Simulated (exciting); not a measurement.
# Energy of BePd along an even scaling of the cell

System: BePd (2 atoms in the cell).
Method: Kohn-Sham DFT of a periodic cell, PBEsol, all-electron LAPW+lo, shipped species files, no spin polarisation (exciting sodium).

The 7 runs differ only in the geometry, by an even scaling of the cell at fixed fractional positions. The structure derives from an entry of the Crystallography Open Database.

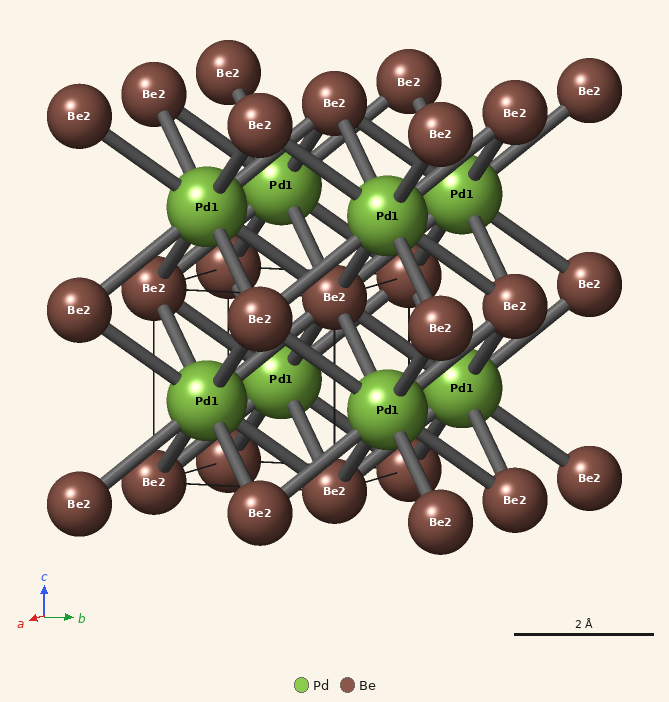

Figure 1. The structure of run 4 (ball-and-stick view of the cell of the calculation, repeated 2 × 2 × 2, seen slightly off an axis; atoms are numbered from 1 in the order of the input).

**Input of run 4**
```
<input>
  <title>BePd</title>
  <structure speciespath="./" tshift="false">
    <crystal scale="1">
      <basevect>5.315799588572 0.000000000000 0.000000000000</basevect>
      <basevect>0.000000000000 5.315799588572 0.000000000000</basevect>
      <basevect>0.000000000000 0.000000000000 5.315799588572</basevect>
    </crystal>
    <species speciesfile="Pd.xml" rmt="2.3">
      <atom coord="0.500000000000 0.500000000000 0.500000000000"/>
    </species>
    <species speciesfile="Be.xml" rmt="1.45">
      <atom coord="0.000000000000 0.000000000000 0.000000000000"/>
    </species>
  </structure>
  <groundstate do="fromscratch" ngridk="9 9 9" rgkmax="7" gmaxvr="14" lmaxapw="10" lmaxmat="10" lmaxvr="8" xctype="GGA_PBE_SOL" stype="Fermi Dirac" swidth="0.00183747" nempty="14" ValenceRelativity="iora*" epsengy="1e-05" epspot="1e-05" maxscl="60" tforce="true" outputlevel="normal"/>
  <properties>
    <chargedensityplot>
      <plot3d>
        <box grid="15 15 15">
          <origin coord="0 0 0"/>
          <point coord="1 0 0"/>
          <point coord="0 1 0"/>
          <point coord="0 0 1"/>
        </box>
      </plot3d>
    </chargedensityplot>
    <elfplot>
      <plot3d>
        <box grid="15 15 15">
          <origin coord="0 0 0"/>
          <point coord="1 0 0"/>
          <point coord="0 1 0"/>
          <point coord="0 0 1"/>
        </box>
      </plot3d>
    </elfplot>
    <exccplot>
      <plot3d>
        <box grid="15 15 15">
          <origin coord="0 0 0"/>
          <point coord="1 0 0"/>
          <point coord="0 1 0"/>
          <point coord="0 0 1"/>
        </box>
      </plot3d>
    </exccplot>
  </properties>
</input>
```

Command:
```bash
OMP_NUM_THREADS=1 exciting_smp
```

Lattice vectors (Å) and fractional positions of run 4:
```
   2.813000    0.000000    0.000000
   0.000000    2.813000    0.000000
   0.000000    0.000000    2.813000
Pd  0.500000  0.500000  0.500000
Be  0.000000  0.000000  0.000000
```

Run 2 has the same physical settings and fractional positions; its lattice vectors (Å) are:
```
   2.774982    0.000000    0.000000
   0.000000    2.774982    0.000000
   0.000000    0.000000    2.774982
```

**Results, with one run withheld**

| run | volume per atom (Å³) | free energy per atom, from the lowest run given (meV) |
| --- | --- | --- |
| 1 | 10.462 | 14.82 |
| 2 | 10.684 | ? |
| 3 | 10.907 | 0.00 |
| 4 | 11.130 | 1.15 |
| 5 | 11.352 | 7.23 |
| 6 | 11.575 | 17.90 |
| 7 | 11.797 | 32.53 |

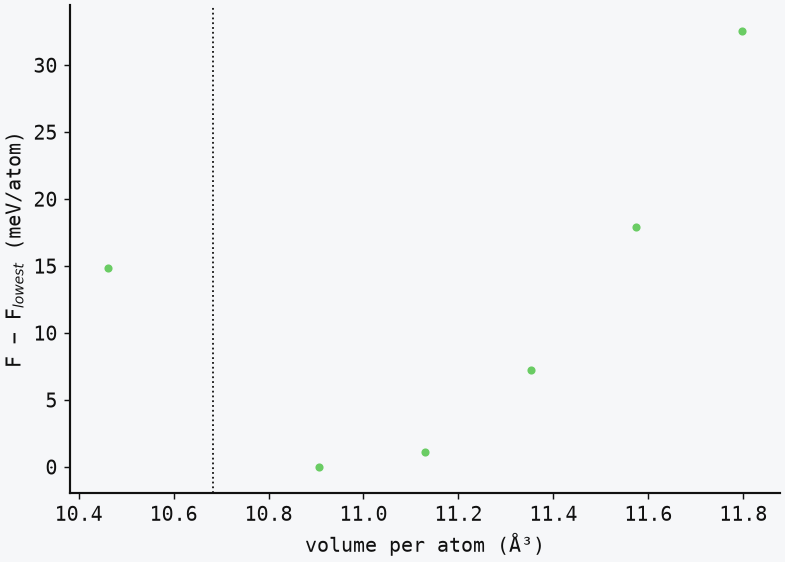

Figure 2. Free energy per atom of the runs given; the dotted line marks run 2.

Fit the runs given and predict run 2.

A cubic polynomial in V^(−2/3) (the Birch–Murnaghan form), fitted to the 6 runs given, misses them by at most 0.02 meV per atom. With x = V^(−2/3) − 0.19989 Å⁻², it reads F = 2.3163 − 1898.7 x + 3.5628e+05 x² − 17127 x³ (meV per atom). At run 2 it gives 4.38 meV per atom, and the run itself gives 4.30. The fit has its minimum at 10.969 Å³ per atom, where V d²F/dV² gives 190 GPa: the bulk modulus at this level, since symmetry fixes the shape and the positions.

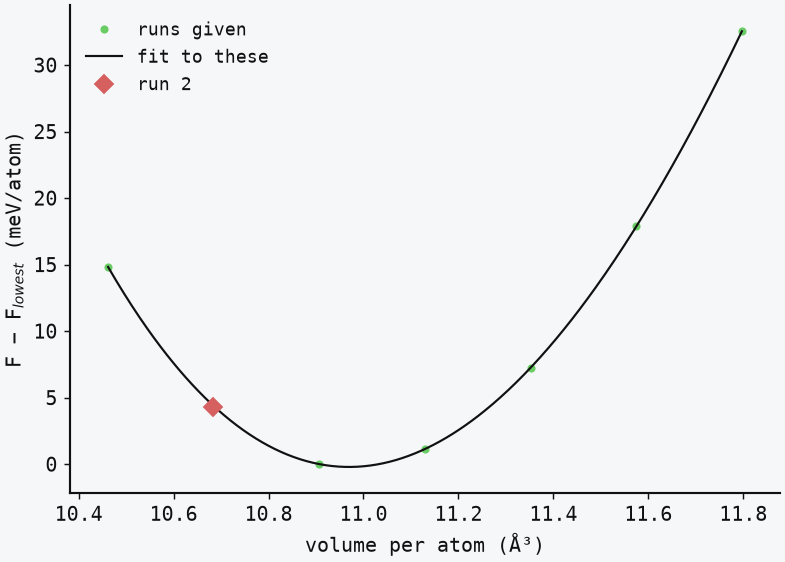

Figure 3. The fit and the withheld run.

**Some lines of the output (run 2)**
```
[...]
 DOS at Fermi energy (states/Ha/cell)       :        23.14421775
 Absolute change in total energy   (target) :  0.376954E-04  ( 0.100000E-04)
 Total energy                               :     -5059.34272536
 Fermi energy                               :         0.41199455
 DOS at Fermi energy (states/Ha/cell)       :        23.14422832
 Absolute change in total energy   (target) :  0.139977E-04  ( 0.100000E-04)
 Total energy                               :     -5059.34272431
 DOS at Fermi energy (states/Ha/cell)       :        23.14422870
 Absolute change in total energy   (target) :  0.105695E-05  ( 0.100000E-04)
 Total energy                               :     -5059.34272504
 DOS at Fermi energy (states/Ha/cell)       :        23.14422820
 Absolute change in total energy   (target) :  0.734455E-06  ( 0.100000E-04)
 Total energy                               :     -5059.34272511
 DOS at Fermi energy (states/Ha/cell)       :        23.14422816
```

Wall-clock times with 2 atoms in the input: PBEsol single point, 1.9 min; PBEsol equation of state (6 runs), 77 s to 3.4 min each. They ran on one thread of Arm Neoverse V2. The times give a sense of scale, and aren't a controlled comparison. The hosts were shared with other jobs.
